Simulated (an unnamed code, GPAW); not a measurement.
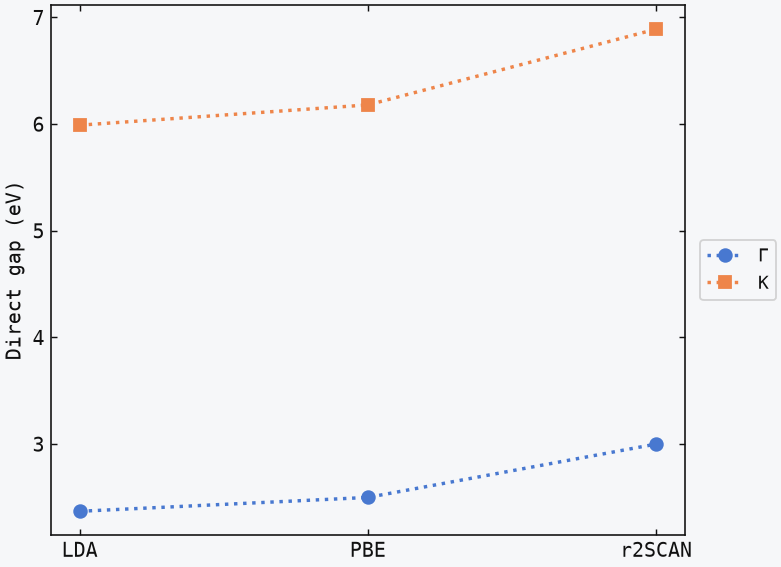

Direct gap at each named k point, by several methods on one cell of SnO$_{2}$, space group P6_3/mmc (No. 194), 6 atoms in the cell; a = 3.231 Å, c = 10.791 Å (hexagonal axes). All runs are without spin-orbit coupling and carry no moments. The smallest gap is indirect or lies off these points.

```
method  program  Γ (eV)  K (eV)
   LDA  unnamed    2.37    5.99
   PBE  unnamed    2.50    6.18
r2SCAN  unnamed    3.00    6.89
```

Question: What does TB-mBJ give? It was run as: TB-mBJ, GPAW PAW data sets for LDA (gpaw-data 1.2.1), 6×6×2 k mesh, 800 eV cutoff, Fermi-Dirac smearing of 0.05 eV (GPAW 26.7.0).

Answer: A meta-GGA of this kind opens the gap over the LDA and GGA values shown, the highest of which is 2.50 eV (PBE) at Γ. TB-mBJ gives 4.23 eV at Γ and 7.85 eV at K, which is +1.73 eV from PBE at Γ.

Question: How do the methods rank at Γ?

Answer: From low to high: LDA 2.37, PBE 2.50, r2SCAN 3.00, TB-mBJ 4.23 eV.

Settings. LDA: unnamed-code PAW, 9×9×3 k mesh, 420 eV cutoff, Fermi-Dirac smearing of 0.05 eV (unnamed code). PBE: unnamed-code PAW, 9×9×3 k mesh, 420 eV cutoff, Fermi-Dirac smearing of 0.05 eV (unnamed code). r2SCAN: unnamed-code PAW, 9×9×3 k mesh, 500 eV cutoff, Fermi-Dirac smearing of 0.05 eV (unnamed code).

These are four of the 5 methods that were run on this cell. The runs come from different programs and meshes, which adds differences of its own. The usual form of SnO2 is rutile. LDA, r2SCAN and TB-mBJ: the PAW data sets were made with another functional. LDA, GGA and most meta-GGA functionals understate gaps. TB-mBJ: this is a model potential built to give gaps, with no total energy. Over all k points computed the smallest gap is 1.95 eV in LDA, 2.11 eV in PBE, 2.60 eV in r2SCAN and 4.05 eV in TB-mBJ, and a mesh with an odd division can miss a smaller one.

Wall time of the runs with 6 atoms in the input: PBE single point in the unnamed code, 3.3 s on 2 threads; LDA band structure in the unnamed code, 13 s on 2 threads; r2SCAN band structure in the unnamed code, 16 s on 2 threads. They ran on Arm Neoverse V2 or Intel Xeon at 2.5 GHz (Skylake/Cascade Lake). Each time covers all that its run computed. The hosts were shared, and the unnamed code was a development build.
